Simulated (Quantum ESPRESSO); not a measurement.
# Electronic-structure run, with input and output: La (part 2 of 2)

The same run, continued: La (Im-3m, 1 atom in the cell); Kohn-Sham DFT of a periodic cell, PBE, unnamed-code NC SR PBE, no spin polarisation (Quantum ESPRESSO 7.5); cutoff 1496.63 eV, 9×9×9 k-mesh, fermi-dirac of 0.05 eV. The structure derives from a Materials Project entry. The run did not end well.

Geometry of the input (Å; fractional positions):
```
-2.1238  2.1238  2.1238
2.1238  -2.1238  2.1238
2.1238  2.1238  -2.1238
La 0.0000  0.0000  0.0000
```

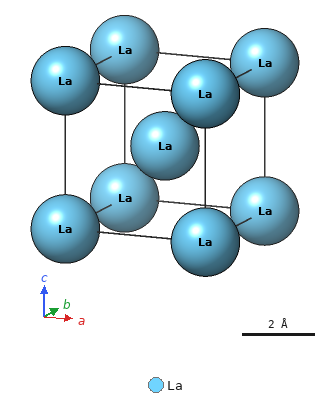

The input geometry (spheres-only view of the cell 2 times as large as that of the calculation, set on its symmetry axes, seen slightly off an axis). An atom can appear more than once, as a periodic image.

The program's output, continued:
```
     iteration #  3     ecut=   110.00 Ry     beta= 0.50
     Davidson diagonalization with overlap
     c_bands:  2 eigenvalues not converged
     c_bands:  3 eigenvalues not converged
     c_bands:  4 eigenvalues not converged
     c_bands:  2 eigenvalues not converged
     c_bands:  1 eigenvalues not converged
     c_bands:  1 eigenvalues not converged
     c_bands:  1 eigenvalues not converged
     c_bands:  4 eigenvalues not converged
     c_bands:  2 eigenvalues not converged
     c_bands:  2 eigenvalues not converged
     c_bands:  3 eigenvalues not converged
     c_bands:  1 eigenvalues not converged
     c_bands:  1 eigenvalues not converged
     c_bands:  3 eigenvalues not converged
     c_bands:  1 eigenvalues not converged
     ethr =  1.27E-06,  avg # of iterations = 14.5

     total energy              =     -70.16711559 Ry
     estimated scf accuracy    <       0.00003056 Ry

     iteration #  4     ecut=   110.00 Ry     beta= 0.50
     Davidson diagonalization with overlap
     c_bands:  3 eigenvalues not converged
     c_bands:  1 eigenvalues not converged
     c_bands:  2 eigenvalues not converged
     c_bands:  1 eigenvalues not converged
     c_bands:  4 eigenvalues not converged
     c_bands:  1 eigenvalues not converged
     c_bands:  1 eigenvalues not converged
     c_bands:  1 eigenvalues not converged
     c_bands:  1 eigenvalues not converged
     ethr =  2.78E-07,  avg # of iterations =  8.0

     total energy              =     -70.16712088 Ry
     estimated scf accuracy    <       0.00000805 Ry

     iteration #  5     ecut=   110.00 Ry     beta= 0.50
     Davidson diagonalization with overlap
     c_bands:  1 eigenvalues not converged
     c_bands:  3 eigenvalues not converged
     c_bands:  2 eigenvalues not converged
     c_bands:  1 eigenvalues not converged
     ethr =  7.32E-08,  avg # of iterations =  5.9

     total energy              =     -70.16712273 Ry
     estimated scf accuracy    <       0.00000023 Ry

     iteration #  6     ecut=   110.00 Ry     beta= 0.50
     Davidson diagonalization with overlap
     c_bands:  1 eigenvalues not converged
     c_bands:  4 eigenvalues not converged
     c_bands:  1 eigenvalues not converged
     c_bands:  3 eigenvalues not converged
     c_bands:  1 eigenvalues not converged
     c_bands:  1 eigenvalues not converged
     ethr =  2.12E-09,  avg # of iterations = 10.5

     total energy              =     -70.16712327 Ry
     estimated scf accuracy    <       0.00000001 Ry

     iteration #  7     ecut=   110.00 Ry     beta= 0.50
     Davidson diagonalization with overlap
     c_bands:  1 eigenvalues not converged
     c_bands:  2 eigenvalues not converged
     c_bands:  4 eigenvalues not converged
     ethr =  1.00E-10,  avg # of iterations =  9.5

     End of self-consistent calculation

          k = 0.0000 0.0000 0.0000 (  5017 PWs)   bands (ev):

   -22.1039  -5.1139  -5.1139  -5.1139   7.5946  12.1957  12.2792  12.2792
    12.2792  12.8782  14.4622

          k = 0.0962 0.0962 0.0000 (  5031 PWs)   bands (ev):

   -22.0828  -5.2793  -5.1626  -5.1158   7.9608  11.7912  11.8073  12.1874
    12.3602  12.5184  12.5188

          k = 0.1925 0.1925 0.0000 (  5057 PWs)   bands (ev):

   -22.0288  -5.6734  -5.2827  -5.1208   8.7801  11.3213  11.3949  12.1745
    12.4479  12.5833  12.6631

          k = 0.2887 0.2887 0.0000 (  5039 PWs)   bands (ev):

   -21.9663  -6.0868  -5.4145  -5.1267   9.1777  10.9134  11.7385  12.1830
    12.4914  12.6071  12.7304

          k = 0.3849 0.3849 0.0000 (  5045 PWs)   bands (ev):

   -21.9248  -6.3405  -5.4978  -5.1307   9.0753  10.6860  12.1987  12.2388
    12.6995  12.7320  12.7570

          k = 0.1925 0.0962 0.0962 (  5045 PWs)   bands (ev):

   -22.0452  -5.5498  -5.2207  -5.1546   8.5850  11.3964  11.4736  12.1878
    12.4370  12.5958  12.6066

          k = 0.2887 0.1925 0.0962 (  5057 PWs)   bands (ev):

   -21.9869  -5.9170  -5.3686  -5.1748   9.3316  11.0265  11.2901  12.2163
    12.4969  12.5879  12.6806

          k = 0.3849 0.2887 0.0962 (  5044 PWs)   bands (ev):

   -21.9347  -6.2149  -5.5084  -5.1840   9.4040  10.7985  11.8485  12.2629
    12.5032  12.6532  12.7344

          k = 0.4811 0.3849 0.0962 (  5028 PWs)   bands (ev):

   -21.9138  -6.3279  -5.5632  -5.1873   9.3128  10.7116  12.1854  12.2221
    12.5086  12.7425  12.8045

          k = 0.3849 0.1925 0.1925 (  5034 PWs)   bands (ev):

   -21.9386  -6.1092  -5.5478  -5.2351   9.8746  10.7671  11.4105  12.2980
    12.4960  12.6140  12.9049

          k = 0.4811 0.2887 0.1925 (  5020 PWs)   bands (ev):

   -21.9068  -6.1888  -5.7250  -5.2570   9.9061  10.8260  11.7323  12.3438
    12.4782  12.6566  12.8130

          k = 0.5774 0.2887 0.2887 (  5048 PWs)   bands (ev):

   -21.8957  -5.9999  -5.9999  -5.2787  10.1453  11.2426  11.2427  12.4254
    12.5369  12.5376  12.7981

          k = 0.1925 0.1925 0.1925 (  5053 PWs)   bands (ev):

   -22.0014  -5.8558  -5.2421  -5.2421   9.3378  11.0209  11.0209  12.3709
    12.5623  12.5834  12.5840

          k = 0.2887 0.2887 0.1925 (  5030 PWs)   bands (ev):

   -21.9510  -6.0990  -5.4383  -5.2664   9.9194  10.7798  11.1846  12.4106
    12.5648  12.6307  12.8045

          k = 0.3849 0.3849 0.1925 (  5031 PWs)   bands (ev):

   -21.9176  -6.2221  -5.5969  -5.2824   9.8193  10.6677  12.0651  12.4004
    12.5243  12.6945  12.7333

          k =-0.0000-0.0000 0.1925 (  5053 PWs)   bands (ev):

   -22.0624  -5.3353  -5.2123  -5.2123   8.3105  11.8055  11.8055  11.8699
    12.2554  12.6236  12.6251

          k = 0.3849 0.2887 0.2887 (  5018 PWs)   bands (ev):

   -21.9192  -6.1278  -5.6147  -5.3767  10.3610  10.8812  11.3657  12.5236
    12.5612  12.6674  12.8593

          k = 0.4811 0.3849 0.2887 (  5031 PWs)   bands (ev):

   -21.9066  -6.0688  -5.7736  -5.4040  10.3493  10.9710  11.8267  12.4763
    12.5365  12.6342  12.7550

          k = 0.0000-0.0962 0.2887 (  5056 PWs)   bands (ev):

   -22.0102  -5.6719  -5.3352  -5.2410   9.1038  11.2813  11.5249  11.9695
    12.3545  12.6100  12.6952

          k =-0.0000-0.1925 0.3849 (  5034 PWs)   bands (ev):

   -21.9498  -6.0581  -5.4697  -5.2401   9.5007  11.1907  11.2552  12.1841
    12.4508  12.5623  12.7460

          k = 0.0962-0.0962 0.3849 (  5053 PWs)   bands (ev):

   -21.9557  -5.9239  -5.4881  -5.3094   9.7752  10.7762  11.6050  12.0180
    12.4091  12.5319  12.7263

          k = 0.0000-0.2887 0.4811 (  5033 PWs)   bands (ev):

   -21.9097  -6.2974  -5.5547  -5.2383   9.3628  10.9920  11.7346  12.1066
    12.4942  12.6900  12.8306

          k = 0.0962-0.1925 0.4811 (  5048 PWs)   bands (ev):

   -21.9071  -6.1544  -5.6465  -5.3181   9.8784  10.7677  11.5084  12.1519
    12.4254  12.5922  12.8243

          k =-0.7698-0.2887-0.2887 (  5038 PWs)   bands (ev):

   -21.8878  -6.2445  -5.7097  -5.3175   9.7501  11.0467  11.3548  12.0704
    12.4798  12.6544  12.8039

          k =-0.6736-0.1925-0.2887 (  5032 PWs)   bands (ev):

   -21.8791  -6.1229  -5.8914  -5.3333  10.3739  10.4991  11.1039  12.3766
    12.4119  12.5826  12.8516

          k = 0.3849 0.3849 0.3849 (  5024 PWs)   bands (ev):

   -21.9066  -5.9686  -5.6578  -5.6578  11.0080  11.0080  11.4056  12.5135
    12.6428  12.6436  12.6587

          k = 0.0000 0.0000 0.3849 (  5029 PWs)   bands (ev):

   -21.9625  -5.7334  -5.4643  -5.4643   9.8089  10.8321  11.8469  11.8474
    12.2571  12.5171  13.2430

          k =-0.0000-0.0962 0.4811 (  5048 PWs)   bands (ev):

   -21.9075  -5.9886  -5.6054  -5.5102  10.0966  10.4599  11.8156  12.0344
    12.3667  12.4484  12.7971

          k = 0.0000-0.1925 0.5774 (  5045 PWs)   bands (ev):

   -21.8711  -6.1857  -5.6945  -5.4988   9.7759  10.6963  11.7167  11.8387
    12.4531  12.5959  12.8596

          k = 0.0962-0.0962 0.5774 (  5020 PWs)   bands (ev):

   -21.8646  -6.0796  -5.7930  -5.5527   9.9354  10.2762  11.6741  12.2992
    12.3273  12.5261  12.8472

          k =-0.7698-0.1925-0.1925 (  5029 PWs)   bands (ev):

   -21.8475  -6.1123  -5.8888  -5.5472   9.8379  10.2141  11.5050  12.2902
    12.4497  12.5574  12.9085

          k =-0.0000-0.0000 0.5774 (  5026 PWs)   bands (ev):

   -21.8589  -5.9528  -5.7533  -5.7533   9.7284  10.1524  12.2522  12.2523
    12.2937  12.3430  12.8360

          k = 0.0000-0.0962 0.6736 (  5043 PWs)   bands (ev):

   -21.8267  -6.0540  -5.8465  -5.7771   9.4571   9.7607  12.2131  12.2295
    12.4225  12.5118  12.9552

          k =-0.7698-0.0962-0.0962 (  5018 PWs)   bands (ev):

   -21.8117  -5.9912  -5.9912  -5.7906   9.3952   9.3952  12.1836  12.3689
    12.4867  12.4867  12.9142

          k = 0.0000 0.0000 0.7698 (  5018 PWs)   bands (ev):

   -21.7974  -5.9730  -5.9421  -5.9421   9.1028   9.1944  12.3256  12.4607
    12.4609  12.4620  12.9406

     the Fermi energy is    10.8223 ev

!    total energy              =     -70.16712328 Ry
     estimated scf accuracy    <          1.7E-10 Ry
     smearing contrib. (-TS)   =      -0.00197928 Ry
     internal energy E=F+TS    =     -70.16514400 Ry

     The total energy is F=E-TS. E is the sum of the following terms:
     one-electron contribution =      -6.06948662 Ry
     hartree contribution      =       7.46670793 Ry
     xc contribution           =     -16.70354640 Ry
     ewald contribution        =     -54.85881890 Ry

     convergence has been achieved in   7 iterations

     Forces acting on atoms (cartesian axes, Ry/au):

     atom    1 type  1   force =     0.00000000    0.00000000    0.00000000

     Total force =     0.000000     Total SCF correction =     0.000000

     Computing stress (Cartesian axis) and pressure

          total   stress  (Ry/bohr**3)                   (kbar)     P=       -5.42
  -0.00003683   0.00000000   0.00000000           -5.42        0.00        0.00
   0.00000000  -0.00003683   0.00000000            0.00       -5.42        0.00
   0.00000000   0.00000000  -0.00003683            0.00        0.00       -5.42

=------------------------------------------------------------------------------=
   JOB DONE.
=------------------------------------------------------------------------------=
```

Run time: the PBE band structure behind this lasted 49 s of wall time on one thread of Arm Neoverse V1. The host was shared, so the time is rough.
